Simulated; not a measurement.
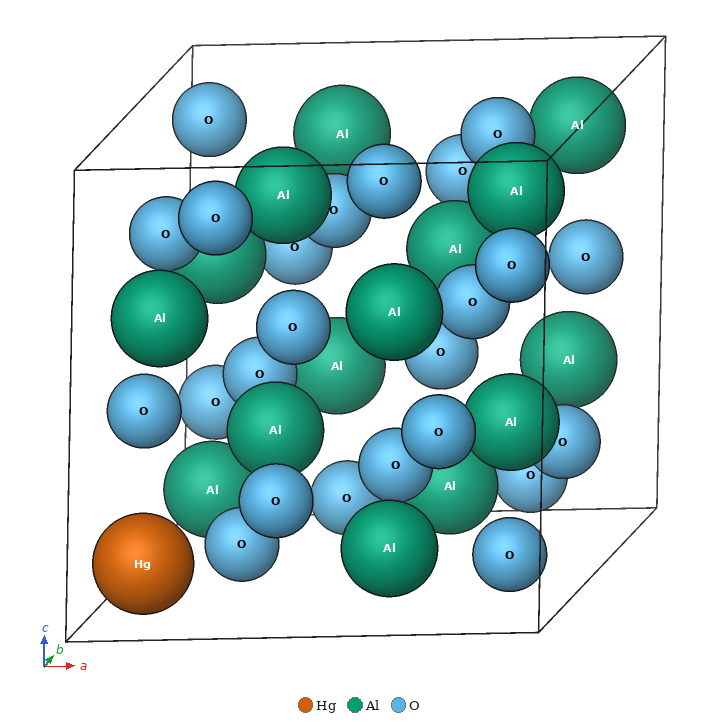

The structure above is drawn in spheres-only style and viewed slightly off an axis. One simulation cell is framed, with atoms on its boundary repeated. Cell: a = 7.015 Å, b = 7.015 Å, c = 7.015 Å, α = 85.77°, β = 85.77°, γ = 85.77°.

What structure is drawn here?

The material is Al15HgO24. Space group: R3 (No. 146). Lattice: rhombohedral (trigonal R). In the cell are 15 Al, 1 Hg, 24 O, which makes 1 formula unit. About every Hg there are six O at about 2.1 to 2.3 Å. Each Al has six O in a distorted octahedral arrangement at about 1.8 to 2.0 Å. Some metal-metal contacts may not be counted.

Starting structure: a structure listed in the Materials Project, repeated into a supercell with a point defect put in. The atoms were relaxed in a fixed cell with DFT PBEsol, scalar-relativistic, plane waves, PAW.

The PBEsol relaxation behind this (40 atoms in its input) needed 29 s on 8 threads of Arm Neoverse V2, with a peak memory of 1.1 GiB. The host was shared, and the program was a development build.
